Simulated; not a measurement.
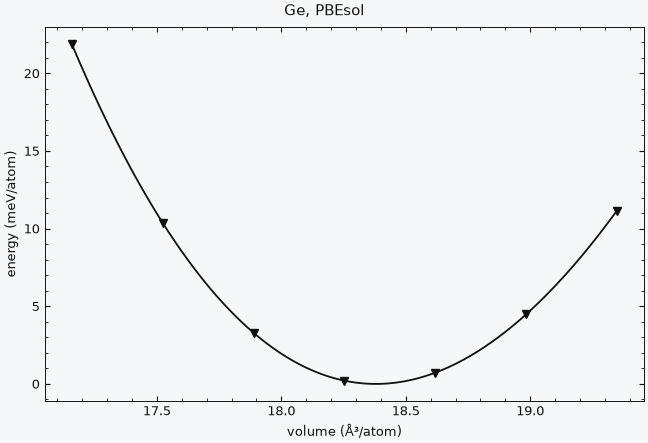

The plot gives the computed energy against volume for Ge, space group Cmcm (No. 63).

The given structure:
```xyz
2
Lattice="1.4881 -2.5947 0.0000 1.4881 2.5947 0.0000 0.0000 0.0000 4.7276" Properties=species:S:1:pos:R:3 pbc="T T T"
Ge    1.4881    0.8643    1.1819
Ge    1.4881   -0.8643    3.5457
```

Method: all-electron LAPW DFT, no spin polarisation; energies at scaled volumes of the given cell, shape and fractions fixed, counted from the fit's minimum, third-order Birch-Murnaghan fit. Level: PBEsol.

k mesh 10×10×6; occupations Fermi–Dirac; smearing width 0.05 eV; potentials all electron LAPW, scalar relativistic; program settings basis error eV/atom 0.001.

From this curve and the settings, what does the calculation give for the pressure at the same points?

The pressure falls from 6.09 GPa at volume 17.16 Å³/atom to −3.52 GPa at 19.35 Å³/atom, and changes sign near 18.38 Å³/atom.

```json
{"volume (Å³/atom)": "17.16", "pressure (GPa)": "6.09"}
{"volume (Å³/atom)": "17.52", "pressure (GPa)": "4.05"}
{"volume (Å³/atom)": "17.89", "pressure (GPa)": "2.20"}
{"volume (Å³/atom)": "18.25", "pressure (GPa)": "0.54"}
{"volume (Å³/atom)": "18.62", "pressure (GPa)": "-0.96"}
{"volume (Å³/atom)": "18.98", "pressure (GPa)": "-2.31"}
{"volume (Å³/atom)": "19.35", "pressure (GPa)": "-3.52"}
```

Caveats: the atomic fractions, and in a volume scan the shape, are frozen while scaling, which makes layered, chain and framework solids too stiff.

Time and hardware: the PBEsol equation of state behind this (2 atoms in its input) needed 1.9 min of wall time on one thread of AMD EPYC 7R43 (Zen 3). The host was shared, and the program was a development build.
